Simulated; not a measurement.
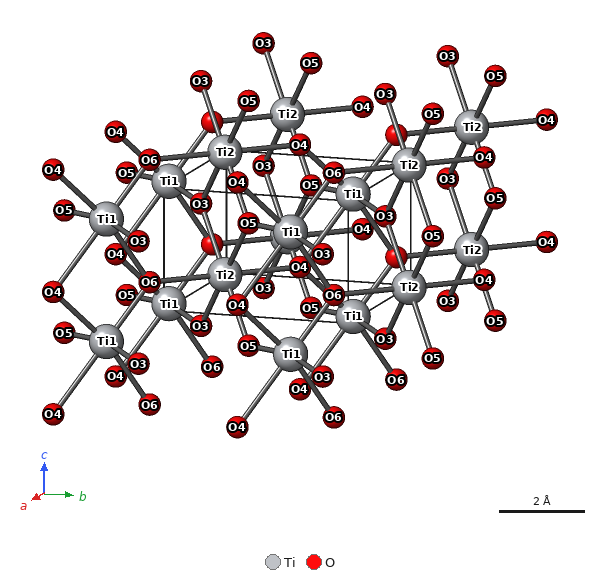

Fig. 1: The input geometry of run A (ball-and-stick view of the cell of the calculation, repeated 2 × 2 × 2, seen slightly off an axis; bonded neighbours outside the cell are drawn too; atoms are numbered from 1 in the order of the input). An atom can appear more than once, as a periodic image. Near neighbours in the periodic cell (some may lie outside the picture): Ti has 6 O at 1.75 to 2.15 Å; O has 3 Ti at 1.75 to 2.15 Å.

## What a change does: single-point calculation on TiO₂

System: TiO₂ (6 atoms in the cell).
Method of run A: DFT r2SCAN, scalar-relativistic, plane waves, PAW, no spin polarisation.

The structure derives from an entry of the Crystallography Open Database. Text and figures count atoms from 1; the logs count them from 0 in places.

**Input, run A**
```yaml
crystal:
  lattice:
    - [4.5967496901, 0.0, 0.0]
    - [0.0, 4.5967496901, 0.0]
    - [0.0, 0.0, 2.9536714147]
  atoms:
    - { symbol: Ti, position: [-0.0200612125, 0.0200612125, 0.0513368069] }
    - { symbol: Ti, position: [0.5, 0.5, 0.5] }
    - { symbol: O, position: [0.304611801, 0.304611801, 0.0] }
    - { symbol: O, position: [0.195388199, 0.804611801, 0.5] }
    - { symbol: O, position: [0.695388199, 0.695388199, 0.0] }
    - { symbol: O, position: [0.804611801, 0.195388199, 0.5] }
basis:
  ecutwfc: 500
kpoints:
  mp_grid: { grid: [6, 6, 10] }
hamiltonian:
  xc: r2scan
scf:
  occupations: { method: gaussian, width: 0.05 }
output:
  forces: true
  stress: true
  eigenvalues: true
```

Command:
```bash
dft run input.yaml --threads 1 --pin off --max-ram 2560MiB --backend cpu --events-out ev --progress --plain --runs-dir out
```

Hardware: 1 thread of Intel Xeon @ 2.50GHz (Skylake/Cascade Lake), 189 GiB of memory available, shared host.

**Output, shortened to warnings, some set-up lines, iterations and results (run A)**
```
Basis set: ecut = 500 eV, 1559 PW (Γ), exchange–correlation on 144×144×96 points (64 copies of the dense FFT grid, shifted against one another)
Symmetry: 2 space group operations
k-points: 110 of 360 (time reversal used)
Initial density: superposition of atomic densities (neutral atoms: chi_scale 0, normalization atom), corrected by the library's trained network
[...]
SCF iter   1: F=—  HF=-7292.305580 eV  |F-HF|=—  |Δ(HF+E_count)|=         —  Δρ=2.73e-2  dr2=5.41e-1  dr2_τ=3.98e-1  ethr=1.77e-3  ⟨swp⟩=5.4  Hψ=13286  notcnv=0
SCF iter   2: F=—  HF=-7292.331856 eV  |F-HF|=—  |Δ(HF+E_count)|=   2.63e-2  Δρ=1.24e-2  dr2=4.79e-2  dr2_τ=2.84e-2  ethr=1.13e-3  ⟨swp⟩=3.0  Hψ=7281  notcnv=0  defer=146
SCF iter   3: F=—  HF=-7292.325926 eV  |F-HF|=—  |Δ(HF+E_count)|=   5.93e-3  Δρ=4.06e-3  dr2=6.13e-3  dr2_τ=5.59e-4  ethr=9.99e-5  ⟨swp⟩=2.0  Hψ=5309  notcnv=0  defer=36
SCF iter   4: F=—  HF=-7292.325808 eV  |F-HF|=—  |Δ(HF+E_count)|=   1.19e-4  Δρ=1.40e-3  dr2=6.95e-4  dr2_τ=1.63e-4  ethr=1.28e-5  ⟨swp⟩=2.0  Hψ=4956  notcnv=0  defer=36
SCF iter   5: F=—  HF=-7292.325838 eV  |F-HF|=—  |Δ(HF+E_count)|=   3.03e-5  Δρ=3.90e-4  dr2=8.27e-5  dr2_τ=1.65e-5  ethr=1.45e-6  ⟨swp⟩=2.0  Hψ=4584  notcnv=0  defer=36
SCF iter   6: F=—  HF=-7292.325842 eV  |F-HF|=—  |Δ(HF+E_count)|=   4.05e-6  Δρ=1.37e-4  dr2=1.54e-5  dr2_τ=9.15e-7  ethr=1.72e-7  ⟨swp⟩=2.0  Hψ=4503  notcnv=0  defer=36
SCF iter   7: F=—  HF=-7292.325842 eV  |F-HF|=—  |Δ(HF+E_count)|=   3.96e-7  Δρ=5.74e-5  dr2=1.94e-6  dr2_τ=2.16e-7  ethr=3.20e-8  ⟨swp⟩=2.0  Hψ=4772  notcnv=0  defer=36
SCF iter   8: F=—  HF=-7292.325842 eV  |F-HF|=—  |Δ(HF+E_count)|=   8.48e-8  Δρ=3.05e-5  dr2=6.09e-7  dr2_τ=5.40e-8  ethr=4.04e-9  ⟨swp⟩=2.0  Hψ=4915  notcnv=0  defer=36
SCF iter   9: F=-7292.325842 eV  HF=-7292.325842 eV  |F-HF|=7.16e-9  |Δ(HF+E_count)|=   3.03e-8  Δρ=6.36e-6  dr2=2.74e-8  dr2_τ=1.91e-9  ethr=2.08e-10  ⟨swp⟩=4.7  Hψ=12387  …
SCF 1 converged in 9 iterations: F = -7292.325842 eV  dr2 = 2.74e-8
SCF converged after 9 iterations
Free energy (F): -7292.325842 eV
Harris-Foulkes:  -7292.325842 eV  (|F-HF|=7.16e-9)
Internal energy: -7292.325842 eV  (E = F + TS)
E sigma→0 (E₀):  -7292.325842 eV
Fermi energy:    10.055689 eV
--- Per-component energies (eV) ---
  E_band       = -440.691531
  E_kinetic    = 1252.794515
  E_local      = -3097.318639  (includes V_loc(G=0)·N_el)
  E_nonlocal   = 192.416657
  E_hartree    = 1179.006896
  E_xc         = -483.080616
  E_vxc        = -693.552080  (∫ρ·V_xc dr)
  E_paw        = -2747.901956  (= ΣΔE_a)
  E_vpaw       = -498.706986  (= ΣTr[D̂ρ^β])
  E_aug_tail   = 0.004684  (compensation charges beyond the density's cutoff)
  E_vtau       = 45.655245  (kinetic-family band-sum trace: ∫τ·v_τ [+ j·A + Jᵃ·Aᵃ] dr)
  E_ewald      = -3587.612707
  E_core_change = -0.634678  (= ΣΔE_core)
  E_smearing   = -0.000000  (= −TS)
  E_closure    = 0.000000  (closes the sum)
  Σ components = -7292.325842   (vs F -7292.325842, Δ=0.00e0)
--- Forces (eV/Å), atoms counted from 1 ---
  atom   1  Ti     2.46780806    -2.46780806    -1.06316232
  atom   2  Ti    -1.39056589     1.39056589     0.03600523
  atom   3  O      0.01247013    -0.04650507     0.02686319
  atom   4  O     -0.17463719     0.17463719    -0.34633903
  atom   5  O      0.04650507    -0.01247013     0.02686319
  atom   6  O     -0.96156026     0.96156026     1.31974044
  max |Σ_I F_I| component: 2.93e-5 eV/Å
--- Stress (GPa, compression-positive) ---
        1.299023      -2.070350      -3.795563
       -2.070350       1.299023       3.795563
       -3.795564       3.795564       5.904517
  P = ⅓ Tr σ = 2.8342 GPa (28.342 kbar)
```

The input of run B differs as follows (lines with − go, lines with + come):
```diff
-    - { symbol: Ti, position: [-0.0200612125, 0.0200612125, 0.0513368069] }
+    - { symbol: Ti, position: [-0.0100306062, 0.0100306062, 0.0256684035] }
+  write_density: true
+  write_potential: true
+  elf: true
+  volumetric_format: npy
```

What does this change do to the results?

With the same functional and potentials, run B lies 33.3 meV per atom lower. The gap on the mesh goes from 2.11 to 2.21 eV. The pressure goes from 2.83 to 0.67 GPa. The largest force goes from 3.648 to 1.516 eV/Å. The number of SCF iterations is the same. On the same kind of shared host run B took about 1.5 times as long.

**Output, shortened to warnings, some set-up lines, iterations and results (run B)**
```
Basis set: ecut = 500 eV, 1559 PW (Γ), exchange–correlation on 144×144×96 points (64 copies of the dense FFT grid, shifted against one another)
Symmetry: 2 space group operations
k-points: 110 of 360 (time reversal used)
Initial density: superposition of atomic densities (neutral atoms: chi_scale 0, normalization atom), corrected by the library's trained network
[...]
SCF iter   1: F=—  HF=-7292.508629 eV  |F-HF|=—  |Δ(HF+E_count)|=         —  Δρ=2.74e-2  dr2=5.46e-1  dr2_τ=3.88e-1  ethr=1.77e-3  ⟨swp⟩=5.3  Hψ=13261  notcnv=0
SCF iter   2: F=—  HF=-7292.531410 eV  |F-HF|=—  |Δ(HF+E_count)|=   2.28e-2  Δρ=1.22e-2  dr2=4.52e-2  dr2_τ=2.81e-2  ethr=1.14e-3  ⟨swp⟩=3.0  Hψ=7262  notcnv=0  defer=155
SCF iter   3: F=—  HF=-7292.525855 eV  |F-HF|=—  |Δ(HF+E_count)|=   5.55e-3  Δρ=4.04e-3  dr2=6.08e-3  dr2_τ=5.43e-4  ethr=9.42e-5  ⟨swp⟩=2.0  Hψ=5376  notcnv=0  defer=155
SCF iter   4: F=—  HF=-7292.525678 eV  |F-HF|=—  |Δ(HF+E_count)|=   1.77e-4  Δρ=1.24e-3  dr2=5.09e-4  dr2_τ=1.22e-4  ethr=1.27e-5  ⟨swp⟩=2.0  Hψ=4958  notcnv=0  defer=155
SCF iter   5: F=—  HF=-7292.525739 eV  |F-HF|=—  |Δ(HF+E_count)|=   6.14e-5  Δρ=3.55e-4  dr2=7.11e-5  dr2_τ=1.20e-5  ethr=1.06e-6  ⟨swp⟩=2.0  Hψ=4591  notcnv=0  defer=155
SCF iter   6: F=—  HF=-7292.525736 eV  |F-HF|=—  |Δ(HF+E_count)|=   3.65e-6  Δρ=1.28e-4  dr2=1.28e-5  dr2_τ=8.71e-7  ethr=1.48e-7  ⟨swp⟩=2.0  Hψ=4824  notcnv=0  defer=155
SCF iter   7: F=—  HF=-7292.525736 eV  |F-HF|=—  |Δ(HF+E_count)|=   4.27e-7  Δρ=3.34e-5  dr2=7.06e-7  dr2_τ=4.85e-8  ethr=2.66e-8  ⟨swp⟩=2.2  Hψ=4618  notcnv=0  defer=155
SCF iter   8: F=—  HF=-7292.525736 eV  |F-HF|=—  |Δ(HF+E_count)|=   2.10e-7  Δρ=2.79e-5  dr2=4.53e-7  dr2_τ=5.06e-8  ethr=2.08e-10  ⟨swp⟩=13.6  Hψ=24227  notcnv=0
SCF iter   9: F=-7292.525736 eV  HF=-7292.525736 eV  |F-HF|=5.91e-9  |Δ(HF+E_count)|=   7.45e-8  Δρ=5.57e-6  dr2=1.93e-8  dr2_τ=2.41e-9  ethr=2.08e-10  ⟨swp⟩=6.8  Hψ=21068  …
SCF 1 converged in 9 iterations: F = -7292.525736 eV  dr2 = 1.93e-8
SCF converged after 9 iterations
Free energy (F): -7292.525736 eV
Harris-Foulkes:  -7292.525736 eV  (|F-HF|=5.91e-9)
Internal energy: -7292.525736 eV  (E = F + TS)
E sigma→0 (E₀):  -7292.525736 eV
Fermi energy:    9.981211 eV
--- Per-component energies (eV) ---
  E_band       = -440.772921
  E_kinetic    = 1251.539849
  E_local      = -3083.526611  (includes V_loc(G=0)·N_el)
  E_nonlocal   = 191.928406
  E_hartree    = 1172.520986
  E_xc         = -482.972382
  E_vxc        = -693.338362  (∫ρ·V_xc dr)
  E_paw        = -2747.454679  (= ΣΔE_a)
  E_vpaw       = -498.031990  (= ΣTr[D̂ρ^β])
  E_aug_tail   = 0.004676  (compensation charges beyond the density's cutoff)
  E_vtau       = 45.609682  (kinetic-family band-sum trace: ∫τ·v_τ [+ j·A + Jᵃ·Aᵃ] dr)
  E_ewald      = -3593.931303
  E_core_change = -0.634678  (= ΣΔE_core)
  E_smearing   = -0.000000  (= −TS)
  E_closure    = -0.000000  (closes the sum)
  Σ components = -7292.525736   (vs F -7292.525736, Δ=0.00e0)
--- Forces (eV/Å), atoms counted from 1 ---
  atom   1  Ti     1.06421401    -1.06421401    -0.18117543
  atom   2  Ti    -0.69758998     0.69758998     0.01940149
  atom   3  O      0.01229388    -0.02051923     0.00305762
  atom   4  O     -0.11034012     0.11034012    -0.12078759
  atom   5  O      0.02051923    -0.01229388     0.00305762
  atom   6  O     -0.28910109     0.28910109     0.27646098
  max |Σ_I F_I| component: 1.47e-5 eV/Å
--- Stress (GPa, compression-positive) ---
        0.305988      -0.514689      -0.949010
       -0.514689       0.305988       0.949010
       -0.949010       0.949010       1.410191
  P = ⅓ Tr σ = 0.6741 GPa (6.741 kbar)
```

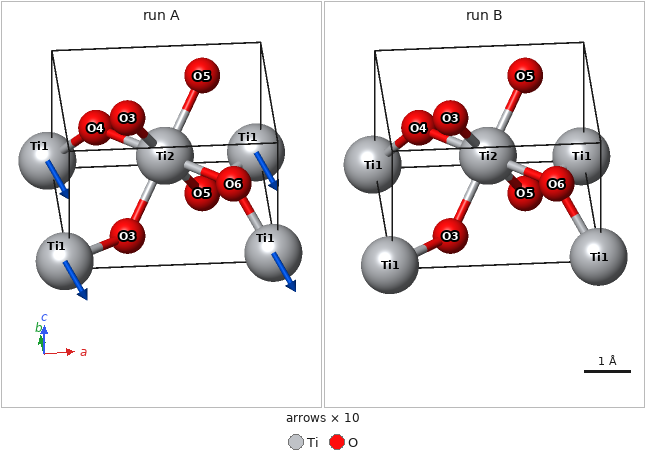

Fig. 2: The two input geometries at one scale (ball-and-stick view of the cell of the calculation, seen at an oblique angle). The blue arrows on the first give the shifts of the atoms relative to the cell, magnified 10 times. Ti1 moves most: 0.10 Å. O stays in place. The cell stays as it was. Among the contacts that change: Ti1–O4 2.148 → 2.048 Å, Ti1–O6 1.748 → 1.848 Å, Ti1–O3 1.990 → 1.983 Å.

**The two runs side by side**

```tsv
quantity	run A	run B
outcome	converged	converged
free energy per atom (eV)	−1215.3876	−1215.4210
gap on the mesh (eV)	2.11	2.21
pressure (GPa)	2.83	0.67
largest force (eV/Å)	3.648	1.516
SCF iterations	9	9
irreducible k-points	110	110
plane waves at Γ	1559	1559
wall time (shared host)	80 s	1.9 min
```
